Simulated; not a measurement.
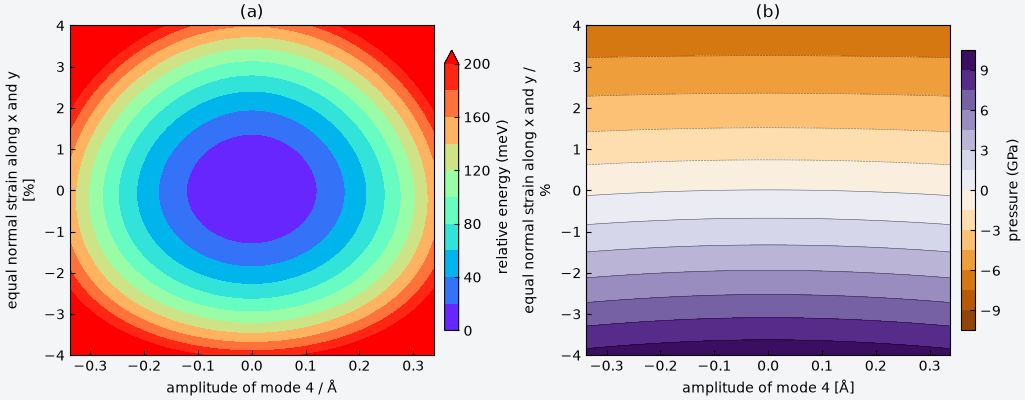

Ti3Al (P-6m2, No. 187; 4 atoms in the cell). The energy is mapped over a normal mode and a strain (zone-centre modes of the 4-atom cell of this scan) (x along [1 0 0], y along [1 2 0], z along [0 0 1] of the conventional cell). Coordinates scanned: (1) amplitude of mode 4 (102 cm⁻¹), largest displacement in the unstrained cell; (2) equal normal strain along x and y. Nothing is relaxed (the pattern is fixed in fractional coordinates). The grid has 5 × 5 points; 15 points were computed and 10 follow by symmetry. Points are written as (first, second). All energies are given in meV per cell relative to the lowest grid point. Theory: DFT PBE, scalar-relativistic, plane waves, PAW. Settings: cutoff 520 eV, k-mesh 15×15×6 in the order of the run's cell vectors, gaussian smearing 0.15 eV, no spin polarisation.

Panel (a) is the energy and panel (b) the computed pressure on the same grid.

Drawn: filled contours, one colour for all values above the top of the scale. Between grid points the surface is interpolated.

How does the pressure vary over the map, and what is it at the lowest grid point?

It runs from −7.1 GPa at (−0.34 Å, 4 %) to 10.1 GPa at (0.00 Å, −4 %). At the lowest grid point, (0.00 Å, 0 %), it is 0.0 GPa.

PAW datasets: the set soft_1.

Time and hardware: the run behind this (4 atoms in its input) took 15 min on 2 threads of Arm Neoverse N1. Command: `dft run input.yaml --threads 2 --pin off --max-ram 4096MiB --backend cpu --events-out ev --progress --plain --runs-dir out`. The host was shared with other jobs. The program was a development build.
